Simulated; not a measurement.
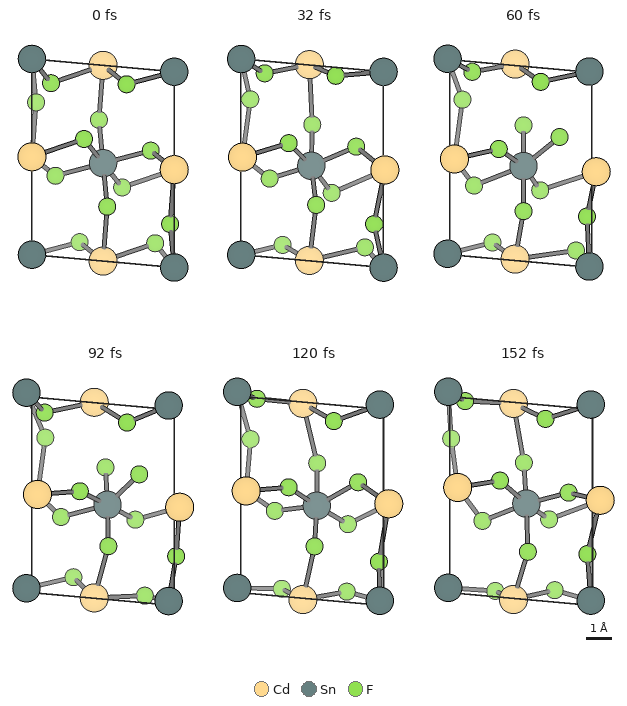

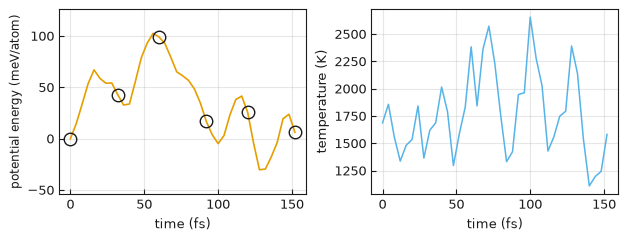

Molecular dynamics of a 16-atom cell of CdSnF$_{6}$ (set up in R-3), 152 fs long. Frames and the history of the run. The picture is a ball-and-stick view of the simulation cell, seen along the a axis. Bonds to atoms that aren't drawn are left out.

All numbers below come from DFT PBE+D3(BJ), scalar-relativistic, plane waves, PAW. Settings: plane-wave cutoff 420 eV; k-point mesh 2 × 2 × 2; Fermi-Dirac smearing 0.155 eV; volume 1.06 times that of the reference cell; Langevin thermostat and barostat (NPT); set temperature 1800 K; time step 4 fs; friction 0.05 per fs; target pressure 2 GPa.

Question: What do the frames and curves show?

Answer: The mean temperature in the second half is 1768 K (standard deviation 419 K). The potential energy still changes at the end, so equilibrium isn't shown. The potential energy in the second half lies on average 15.6 meV per atom above the first frame. The mean pressure there is −1.3 GPa. The volume ends +0.5 % from the start. Root-mean-square distances from the starting positions over the second half, with the common drift of all atoms taken out: F 0.53 Å, Cd 0.37 Å, Sn 0.27 Å. The run lasts only 152 fs, too short to tell vibration from diffusion. The conserved quantity stays between −2.4 and 1.5 meV per atom of its start. A straight-line fit has a slope that amounts to −0.29 meV per atom over 152 fs (0.1 % of the mean kinetic energy), and the ripple about it is 1.7 % of the kinetic energy's fluctuation. With a drift under 2 % and a ripple under 7 %, the integration is accurate. The time step of 4 fs is long for the fastest vibrations here (lightest element fluorine).

The run took roughly 6 core-minutes on a shared host.
